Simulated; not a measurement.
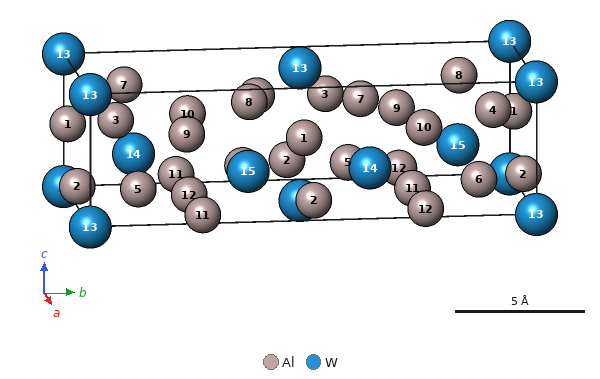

**Figure 1.** The input geometry (spheres-only view of the cell 2 times as large as that of the calculation, set on its symmetry axes, seen at an oblique angle; atoms are numbered from 1 in the order of the input).

Geometry relaxation of Al4W (part 1 of 2)

System: Al4W (Cm, 15 atoms in the cell).
Method: DFT PBE, scalar-relativistic, plane waves, PAW, no spin polarisation.

The structure derives from a Materials Project entry. It belongs to a series of runs on one base structure; here: structure listed in a database for this formula (Cm, No. 8). Figures and captions count atoms from 1; the log counts them from 0 in places.

**The program's output**
```
Engine: dft, x86_64-unknown-linux-gnu
Pseudopotentials: kind: paw
Pseudopotential: Al, paw, valence charge 3, recommended cutoff 420 eV (normal), Al.paw
Pseudopotential: W, paw, valence charge 14, recommended cutoff 420 eV (normal), W.paw
Functional definition: PBE
  parameter kappa = 0.804
  parameter beta = 0.06672455060314922
  exchange = pbe_x(kappa = kappa, mu = beta*pi^2/3)
  correlation = pbe_c(beta = beta)
Crystal: 15 atoms, lattice volume = 237.309 Å³
Basis set: ecut = 420 eV, 4649 PW (Γ), exchange–correlation on 128×128×72 points (8 copies of the dense FFT grid, shifted against one another)
Bands: 54, of which v1, the nominal top of the filled ones, is band 39 counted from 1 (38 counted from 0)
Symmetry: 2 space group operations
Space group: Cm (ITA 8), of the structure as read, at distance tolerance 6.2e-5 Å
k-points: 150 of 512 (time reversal used)
Non-local potential: Al, projectors of the file, l = 0: 2, l = 1: 2, l = 2: 1
Non-local potential: W, projectors of the file, l = 0: 3, l = 1: 2, l = 2: 2, l = 3: 1
PAW form: soft (Blöchl's): semilocal exchange-correlation on the pseudo side does not see the compensation charge
PAW one-centre angular grid: Al, 110 points (default); XC on 64 Gauss nodes
PAW one-centre angular grid: W, 590 points (default); XC on 64 Gauss nodes
Initial density: superposition of atomic densities (neutral atoms: chi_scale 0, normalization atom), corrected by the library's trained network
Initial wavefunctions: pseudopotential atomic-orbital guess
Functional: x = pbe(κ = 0.804, μ = 0.2195149727645171), c = pbe(β = 0.06672455060314922)
SCF iter   1: F=—  HF=-37606.663925 eV  |F-HF|=—  |Δ(HF+E_count)|=         —  Δρ=4.47e-3  dr2=7.77e-2  ethr=1.77e-3  ⟨swp⟩=6.5  Hψ=36214  notcnv=0  defer=25
preconditioner: auto → Kerker (q_TF=auto, 2.266 Å⁻¹)  [metal: Δε(μ)=0.003 eV  Ē_g=6.283 eV  σ=0.100 eV  W_gap=0.01  n_scr=44 (ndim 8)  ℏωp=17.7 eV  f_vac=0.000  D(μ)=5.25/eV (n_scr^D=34)]
SCF iter   2: F=—  HF=-37606.655019 eV  |F-HF|=—  |Δ(HF+E_count)|=   8.91e-3  Δρ=2.38e-3  dr2=2.01e-2  ethr=9.96e-5  ⟨swp⟩=1.0  Hψ=9450  notcnv=0  defer=62
SCF iter   3: F=—  HF=-37606.651517 eV  |F-HF|=—  |Δ(HF+E_count)|=   3.50e-3  Δρ=3.73e-4  dr2=5.71e-4  ethr=2.58e-5  ⟨swp⟩=2.4  Hψ=9885  notcnv=0  defer=62
SCF iter   4: F=—  HF=-37606.651428 eV  |F-HF|=—  |Δ(HF+E_count)|=   8.88e-5  Δρ=7.18e-5  dr2=2.28e-5  ethr=7.32e-7  ⟨swp⟩=2.5  Hψ=10756  notcnv=0  defer=62
SCF iter   5: F=—  HF=-37606.651705 eV  |F-HF|=—  |Δ(HF+E_count)|=   2.77e-4  Δρ=1.43e-5  dr2=1.26e-6  ethr=2.92e-8  ⟨swp⟩=2.4  Hψ=10729  notcnv=0  defer=62
SCF iter   6: F=-37606.651705 eV  HF=-37606.651705 eV  |F-HF|=2.91e-8  |Δ(HF+E_count)|=   2.04e-7  Δρ=2.63e-6  dr2=3.93e-8  ethr=1.28e-10  ⟨swp⟩=11.3  Hψ=38527  notcnv=0
SCF 1 converged in 6 iterations: F = -37606.651705 eV  dr2 = 3.93e-8
  greatest PAW one-centre occupation: 1.000 electrons in one spin orbital (limit 2), on the W atom at site 14 (counted from 0), in its partial waves of l = 0
relax step   1: F+E_penalty+E_count = -37606.65170500 eV  Δ(F+E_penalty+E_count) = +0.000e0 eV  max|allowed force component| = 9.490e-2 eV/Å  Δτ_max = 0.0000 Å  P = +2.914 GPa  Ω = 237.309 Å³  (6 SCF iters, dr2 threshold 1.00e-7 eV, accepted)
Crystal: 15 atoms, lattice volume = 245.969 Å³
Basis set: ecut = 420 eV, 4797 PW (Γ), exchange–correlation on 128×128×72 points (8 copies of the dense FFT grid, shifted against one another)
Initial density: handed on by an earlier stage of this run
Initial wavefunctions: those handed on with the density
iter 1 solved again at ethr=3.18e-5 eV; its pass at ethr=3.10e-3 eV (dr2=2.48e-2 eV) is discarded
SCF iter   1: F=—  HF=-37606.686638 eV  |F-HF|=—  |Δ(HF+E_count)|=         —  Δρ=1.84e-3  dr2=2.17e-2  ethr=3.18e-5  ⟨swp⟩=1.4  Hψ=39345  notcnv=0
preconditioner: auto → Kerker (q_TF=auto, 2.253 Å⁻¹)  [metal: Δε(μ)=0.006 eV  Ē_g=6.112 eV  σ=0.100 eV  W_gap=0.03  n_scr=44 (ndim 8)  ℏωp=17.4 eV  f_vac=0.000  D(μ)=5.82/eV (n_scr^D=34)]
SCF iter   2: F=—  HF=-37606.682478 eV  |F-HF|=—  |Δ(HF+E_count)|=   4.16e-3  Δρ=1.07e-3  dr2=6.92e-3  ethr=2.79e-5  ⟨swp⟩=1.0  Hψ=8100  notcnv=0
SCF iter   3: F=—  HF=-37606.680509 eV  |F-HF|=—  |Δ(HF+E_count)|=   1.97e-3  Δρ=1.91e-4  dr2=1.50e-4  ethr=8.87e-6  ⟨swp⟩=2.5  Hψ=11966  notcnv=0
SCF iter   4: F=—  HF=-37606.680773 eV  |F-HF|=—  |Δ(HF+E_count)|=   2.64e-4  Δρ=2.07e-5  dr2=2.86e-6  ethr=1.92e-7  ⟨swp⟩=2.0  Hψ=12145  notcnv=0
iter 5 did not close the SCF: its close was put off for the readings that it lacked (scf_convergence_deferred on its scf_iter line)
SCF iter   5: F=-37606.680773 eV  HF=-37606.680773 eV  |F-HF|=9.38e-8  |Δ(HF+E_count)|=   2.86e-7  Δρ=4.90e-6  dr2=1.39e-7  ethr=3.67e-9  ⟨swp⟩=1.3  Hψ=9066  notcnv=0
SCF iter   6: F=-37606.680773 eV  HF=-37606.680773 eV  |F-HF|=2.73e-9  |Δ(HF+E_count)|=   1.54e-8  Δρ=9.30e-7  dr2=3.92e-9  ethr=1.78e-10  ⟨swp⟩=4.6  Hψ=27238  notcnv=0
SCF 2 converged in 6 iterations: F = -37606.680773 eV  dr2 = 3.92e-9
relax step   2: F+E_penalty+E_count = -37606.68077297 eV  Δ(F+E_penalty+E_count) = -2.907e-2 eV  max|allowed force component| = 8.640e-2 eV/Å  Δτ_max = 0.0224 Å  P = -1.656 GPa  Ω = 245.969 Å³  energy of the carried Pulay correction = -3.334e-3 eV  (6 SCF iters, dr2 threshold 1.50e-6 eV, accepted)
Crystal: 15 atoms, lattice volume = 242.865 Å³
Basis set: ecut = 420 eV, 4729 PW (Γ), exchange–correlation on 128×128×72 points (8 copies of the dense FFT grid, shifted against one another)
iter 1 solved again at ethr=4.53e-6 eV; its pass at ethr=3.10e-3 eV (dr2=3.54e-3 eV) is discarded
SCF iter   1: F=—  HF=-37606.700795 eV  |F-HF|=—  |Δ(HF+E_count)|=         —  Δρ=6.83e-4  dr2=3.28e-3  ethr=4.53e-6  ⟨swp⟩=2.6  Hψ=37349  notcnv=0
preconditioner: auto → Kerker (q_TF=auto, 2.258 Å⁻¹)  [metal: Δε(μ)=0.004 eV  Ē_g=6.174 eV  σ=0.100 eV  W_gap=0.02  n_scr=44 (ndim 8)  ℏωp=17.5 eV  f_vac=0.000  D(μ)=5.73/eV (n_scr^D=34)]
SCF iter   2: F=—  HF=-37606.700222 eV  |F-HF|=—  |Δ(HF+E_count)|=   5.73e-4  Δρ=3.80e-4  dr2=9.45e-4  ethr=4.21e-6  ⟨swp⟩=1.0  Hψ=8100  notcnv=0
SCF iter   3: F=—  HF=-37606.700252 eV  |F-HF|=—  |Δ(HF+E_count)|=   3.10e-5  Δρ=7.08e-5  dr2=2.41e-5  ethr=1.21e-6  ⟨swp⟩=2.1  Hψ=11847  notcnv=0
iter 4 did not close the SCF: its close was put off for the readings that it lacked (scf_convergence_deferred on its scf_iter line)
SCF iter   4: F=-37606.700245 eV  HF=-37606.700246 eV  |F-HF|=1.27e-6  |Δ(HF+E_count)|=   6.30e-6  Δρ=1.37e-5  dr2=1.44e-6  ethr=3.09e-8  ⟨swp⟩=2.5  Hψ=11958  notcnv=0
iter 5 did not close the SCF: its close was put off for the readings that it lacked (scf_convergence_deferred on its scf_iter line)
SCF iter   5: F=-37606.700246 eV  HF=-37606.700246 eV  |F-HF|=2.05e-8  |Δ(HF+E_count)|=   1.94e-7  Δρ=2.24e-6  dr2=2.84e-8  ethr=1.85e-9  ⟨swp⟩=2.2  Hψ=10162  notcnv=0
SCF iter   6: F=-37606.700246 eV  HF=-37606.700246 eV  |F-HF|=1.23e-9  |Δ(HF+E_count)|=   3.12e-9  Δρ=4.56e-7  dr2=1.52e-9  ethr=3.64e-11  ⟨swp⟩=2.8  Hψ=23828  notcnv=0
SCF 3 converged in 6 iterations: F = -37606.700246 eV  dr2 = 1.52e-9
relax step   3: F+E_penalty+E_count = -37606.70024599 eV  Δ(F+E_penalty+E_count) = -1.947e-2 eV  max|allowed force component| = 1.555e-2 eV/Å  Δτ_max = 0.0069 Å  P = -0.080 GPa  Ω = 242.865 Å³  energy of the carried Pulay correction = -2.153e-3 eV  (6 SCF iters, dr2 threshold 1.50e-6 eV, accepted)
Crystal: 15 atoms, lattice volume = 242.842 Å³
Basis set: ecut = 420 eV, 4727 PW (Γ), exchange–correlation on 128×128×72 points (8 copies of the dense FFT grid, shifted against one another)
iter 1 solved again at ethr=9.32e-7 eV; its pass at ethr=3.10e-3 eV (dr2=7.27e-4 eV) is discarded
SCF iter   1: F=—  HF=-37606.700826 eV  |F-HF|=—  |Δ(HF+E_count)|=         —  Δρ=4.17e-4  dr2=7.25e-4  ethr=9.32e-7  ⟨swp⟩=2.3  Hψ=35483  notcnv=0
preconditioner: auto → Kerker (q_TF=auto, 2.258 Å⁻¹)  [metal: Δε(μ)=0.001 eV  Ē_g=6.175 eV  σ=0.100 eV  W_gap=0.00  n_scr=44 (ndim 8)  ℏωp=17.5 eV  f_vac=0.000  D(μ)=5.80/eV (n_scr^D=34)]
SCF iter   2: F=—  HF=-37606.700743 eV  |F-HF|=—  |Δ(HF+E_count)|=   8.29e-5  Δρ=2.49e-4  dr2=2.28e-4  ethr=9.30e-7  ⟨swp⟩=1.0  Hψ=8100  notcnv=0
SCF iter   3: F=—  HF=-37606.700704 eV  |F-HF|=—  |Δ(HF+E_count)|=   3.84e-5  Δρ=3.54e-5  dr2=3.74e-6  ethr=2.93e-7  ⟨swp⟩=2.1  Hψ=11981  notcnv=0
SCF iter   4: F=—  HF=-37606.700960 eV  |F-HF|=—  |Δ(HF+E_count)|=   2.56e-4  Δρ=5.36e-6  dr2=1.02e-7  ethr=4.80e-9  ⟨swp⟩=2.0  Hψ=12112  notcnv=0
iter 5 did not close the SCF: its close was put off for the readings that it lacked (scf_convergence_deferred on its scf_iter line)
SCF iter   5: F=-37606.700960 eV  HF=-37606.700960 eV  |F-HF|=9.24e-10  |Δ(HF+E_count)|=   6.65e-9  Δρ=9.96e-7  dr2=2.90e-9  ethr=1.30e-10  ⟨swp⟩=2.6  Hψ=11702  notcnv=0
SCF iter   6: F=-37606.700960 eV  HF=-37606.700960 eV  |F-HF|=5.09e-11  |Δ(HF+E_count)|=  3.42e-10  Δρ=1.94e-7  dr2=1.24e-10  ethr=3.72e-12  ⟨swp⟩=2.0  Hψ=24467  notcnv=0
SCF 4 converged in 6 iterations: F = -37606.700960 eV  dr2 = 1.24e-10
relax step   4: F+E_penalty+E_count = -37606.70095997 eV  Δ(F+E_penalty+E_count) = -7.140e-4 eV  max|allowed force component| = 1.008e-2 eV/Å  Δτ_max = 0.0163 Å  P = -0.004 GPa  Ω = 242.842 Å³  energy of the carried Pulay correction = -2.144e-3 eV  (6 SCF iters, dr2 threshold 4.45e-8 eV, accepted)
Crystal: 15 atoms, lattice volume = 242.858 Å³
iter 1 solved again at ethr=6.42e-8 eV; its pass at ethr=3.10e-3 eV (dr2=5.00e-5 eV) is discarded
SCF iter   1: F=—  HF=-37606.700782 eV  |F-HF|=—  |Δ(HF+E_count)|=         —  Δρ=9.45e-5  dr2=5.21e-5  ethr=6.42e-8  ⟨swp⟩=2.0  Hψ=35779  notcnv=0
preconditioner: auto → Kerker (q_TF=auto, 2.258 Å⁻¹)  [metal: Δε(μ)=0.003 eV  Ē_g=6.175 eV  σ=0.100 eV  W_gap=0.02  n_scr=44 (ndim 8)  ℏωp=17.5 eV  f_vac=0.000  D(μ)=5.80/eV (n_scr^D=34)]
SCF iter   2: F=—  HF=-37606.701012 eV  |F-HF|=—  |Δ(HF+E_count)|=   2.31e-4  Δρ=5.67e-5  dr2=1.97e-5  ethr=6.42e-8  ⟨swp⟩=1.0  Hψ=8100  notcnv=0
SCF iter   3: F=—  HF=-37606.701002 eV  |F-HF|=—  |Δ(HF+E_count)|=   9.83e-6  Δρ=6.73e-6  dr2=2.64e-7  ethr=2.52e-8  ⟨swp⟩=2.4  Hψ=11244  notcnv=0
SCF iter   4: F=—  HF=-37606.701027 eV  |F-HF|=—  |Δ(HF+E_count)|=   2.50e-5  Δρ=1.74e-6  dr2=1.07e-8  ethr=3.38e-10  ⟨swp⟩=2.2  Hψ=11624  notcnv=0
iter 5 did not close the SCF: its close was put off for the readings that it lacked (scf_convergence_deferred on its scf_iter line)
SCF iter   5: F=-37606.701027 eV  HF=-37606.701027 eV  |F-HF|=2.55e-10  |Δ(HF+E_count)|=   1.64e-9  Δρ=3.33e-7  dr2=4.87e-10  ethr=1.37e-11  ⟨swp⟩=2.6  Hψ=12170  notcnv=0
SCF iter   6: F=-37606.701027 eV  HF=-37606.701027 eV  |F-HF|=1.46e-11  |Δ(HF+E_count)|=  4.37e-11  Δρ=5.67e-8  dr2=1.82e-11  ethr=1.00e-12  ⟨swp⟩=2.1  Hψ=20611  notcnv=0
SCF 5 converged in 6 iterations: F = -37606.701027 eV  dr2 = 1.82e-11
relax step   5: F+E_penalty+E_count = -37606.70102740 eV  Δ(F+E_penalty+E_count) = -6.743e-5 eV  max|allowed force component| = 3.345e-3 eV/Å  Δτ_max = 0.0022 Å  P = -0.002 GPa  Ω = 242.858 Å³  energy of the carried Pulay correction = -2.150e-3 eV  (6 SCF iters, dr2 threshold 7.31e-9 eV, accepted)
Initial wavefunctions: pseudopotential atomic-orbital guess (no wavefunctions were taken with the density)
iter 1 solved again at ethr=3.07e-7 eV; its pass at ethr=3.10e-3 eV (dr2=2.40e-4 eV) is discarded
SCF iter   1: F=—  HF=-37606.703164 eV  |F-HF|=—  |Δ(HF+E_count)|=         —  Δρ=7.35e-5  dr2=5.68e-7  ethr=3.07e-7  ⟨swp⟩=3.0  Hψ=54613  notcnv=0
preconditioner: auto → Kerker (q_TF=auto, 2.258 Å⁻¹)  [metal: Δε(μ)=0.004 eV  Ē_g=6.175 eV  σ=0.100 eV  W_gap=0.02  n_scr=44 (ndim 8)  ℏωp=17.5 eV  f_vac=0.000  D(μ)=5.80/eV (n_scr^D=34)]
SCF iter   2: F=—  HF=-37606.703439 eV  |F-HF|=—  |Δ(HF+E_count)|=   2.75e-4  Δρ=3.75e-5  dr2=1.44e-7  ethr=7.28e-10  ⟨swp⟩=2.2  Hψ=13326  notcnv=0
SCF iter   3: F=—  HF=-37606.703446 eV  |F-HF|=—  |Δ(HF+E_count)|=   6.91e-6  Δρ=1.95e-6  dr2=1.31e-9  ethr=1.84e-10  ⟨swp⟩=2.0  Hψ=13976  notcnv=0
SCF iter   4: F=—  HF=-37606.703446 eV  |F-HF|=—  |Δ(HF+E_count)|=   1.36e-8  Δρ=4.09e-7  dr2=2.09e-10  ethr=1.67e-12  ⟨swp⟩=2.0  Hψ=12203  notcnv=0
iter 5 did not close the SCF: its close was put off for the readings that it lacked (scf_convergence_deferred on its scf_iter line)
SCF iter   5: F=-37606.703446 eV  HF=-37606.703446 eV  |F-HF|=0.00e0  |Δ(HF+E_count)|=  1.31e-10  Δρ=7.93e-8  dr2=1.46e-11  ethr=1.00e-12  ⟨swp⟩=1.0  Hψ=8100  notcnv=0
SCF iter   6: F=-37606.703446 eV  HF=-37606.703446 eV  |F-HF|=7.28e-12  |Δ(HF+E_count)|=    0.00e0  Δρ=1.01e-8  dr2=3.24e-13  ethr=1.00e-12  ⟨swp⟩=3.4  Hψ=24060  notcnv=0
SCF 6 converged in 6 iterations: F = -37606.703446 eV  dr2 = 3.24e-13
relax step   6: F+E_penalty+E_count = -37606.70344569 eV  Δ(F+E_penalty+E_count) = -2.418e-3 eV  max|allowed force component| = 3.382e-3 eV/Å  Δτ_max = 0.0000 Å  P = +0.012 GPa  Ω = 242.858 Å³  stress off target by 2.31e-2 GPa  SCF on the basis re-selected at this cell (its energy is not comparable with the rows above)  (6 SCF iters)
```

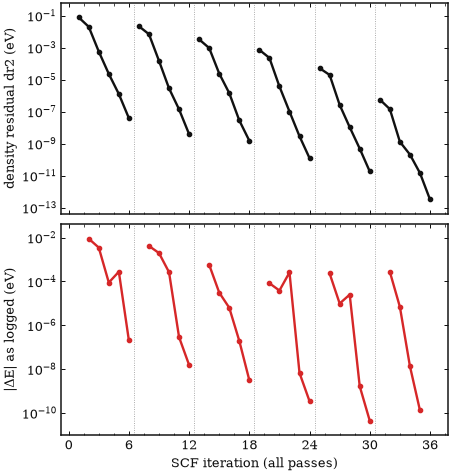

**Figure 2.** Convergence of the self-consistent field: density residual dr2 and size of the energy change against the SCF iteration. The dotted lines part the SCF passes of the relaxation: geometry steps, rejected trials and re-solves on a re-selected basis. The 6 passes take 6 iterations each, 36 in all.

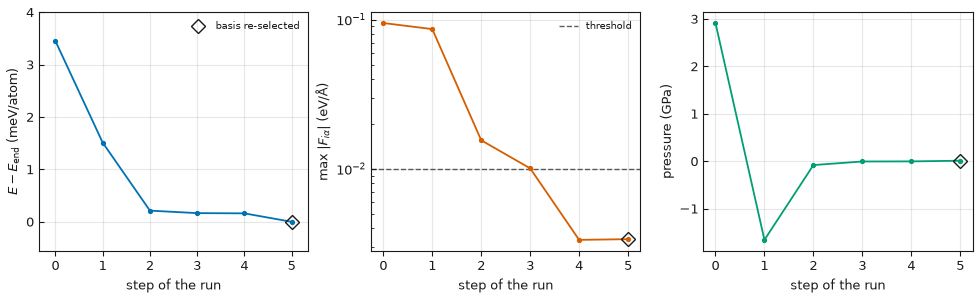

**Figure 3.** Progress of the relaxation, step by step (the first geometry is step 0 here and step 1 in the log).

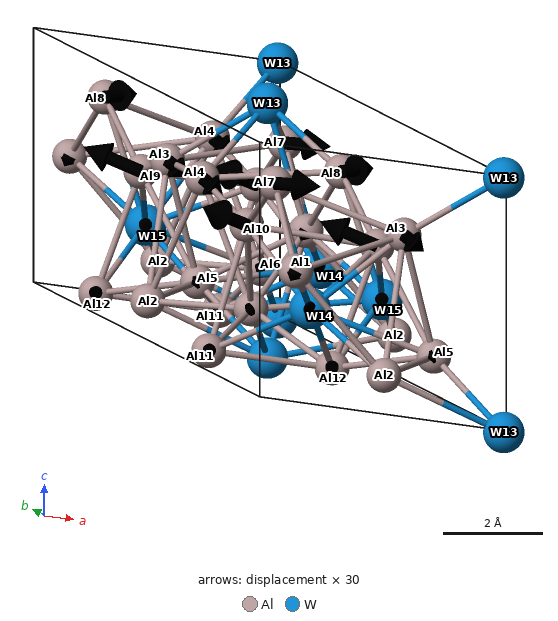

**Figure 4.** The starting structure with the displacements (without the part carried along by the change of the cell) as black arrows, magnified 30 times (ball-and-stick view of the cell 2 times as large as that of the calculation, set on its symmetry axes, seen slightly off an axis). Over 4 geometry steps the energy falls by 3.3 meV per atom. Largest force component: 0.095 eV/Å at the start, 0.0034 eV/Å at the end. The pressure goes from 2.91 to 0.01 GPa. The largest moves relative to the cell, 0.042 Å, are those of Al9 and Al10. By element the largest moves are Al 0.042 Å, W 0.004 Å. The volume changes by +2.3 %, with a 5.238 → 5.280 Å (+0.8 %), b 17.684 → 17.822 Å (+0.8 %), c 5.199 → 5.242 Å (+0.8 %), β 99.7° → 100.0°. Among the contacts that change: Al5–Al9 2.937 → 2.993 Å, Al5–Al7 3.076 → 3.126 Å, Al7–Al11 2.801 → 2.845 Å, Al2–Al3 2.987 → 3.027 Å. The space group stays Cm (No. 8). A last SCF at the same geometry on a re-selected plane-wave basis shifts the energy by −0.2 meV per atom. (Atoms are counted from 1 in the order of the input.)

```
basis re-selected at this cell: Δ(F+E_penalty+E_count) = -2.418e-3 eV, ΔP = +0.014 GPa vs the last step (what re-selecting the basis moved, of the pressure what is left beyond the Pulay correction that the steps carried, after the strain that the cell walked since its last selection, with what the two solves' SCF thresholds leave and, on support functions, any second-order correction that the steps lacked; it is no measure of the basis error at this ecutwfc). This SCF's stress stands 2.31e-2 GPa from its target on what of the cell is left free (relax.cell.stress_tol is 5.00e-2 GPa) and its largest allowed force component is 3.38e-3 eV/Å (relax.f_tol is 1.00e-2 eV/Å): within both
SCF converged after 6 iterations
Free energy (F): -37606.703446 eV
Harris-Foulkes:  -37606.703446 eV  (|F-HF|=7.28e-12)
Internal energy: -37606.674452 eV  (E = F + TS)
E sigma→0 (E₀):  -37606.688949 eV
Entropy (-TS):   -0.028994 eV (-1.933 meV/atom)
Fermi energy:    10.356514 eV
--- Per-component energies (eV) ---
  E_band       = -496.565396
  E_kinetic    = 1632.367826
  E_local      = -4222.516701  (includes V_loc(G=0)·N_el)
  E_nonlocal   = 129.062610
  E_hartree    = 1727.068519
  E_xc         = -1280.154691
  E_vxc        = -1067.231363  (∫ρ·V_xc dr)
  E_paw        = -31298.558533  (= ΣΔE_a)
  E_vpaw       = -422.384595  (= ΣTr[D̂ρ^β])
  E_aug_tail   = -0.000206  (compensation charges beyond the density's cutoff)
  E_ewald      = -4293.943275
  E_smearing   = -0.028994  (= −TS)
  E_closure    = 0.000000  (closes the sum)
  Σ components = -37606.703446   (vs F -37606.703446, Δ=0.00e0)
```

Run time: the PBE cell relaxation behind this (15 atoms in its input) took 3.3 min of wall time on 4 threads of Intel Xeon at 2.8 GHz (Skylake/Cascade Lake), with a peak memory of 1.8 GiB. Launch command: `dft run input.yaml --threads 4 --pin off --max-ram 8192MiB --backend cpu --events-out ev --progress --plain --runs-dir out`. The host was shared, and the program was a development build.
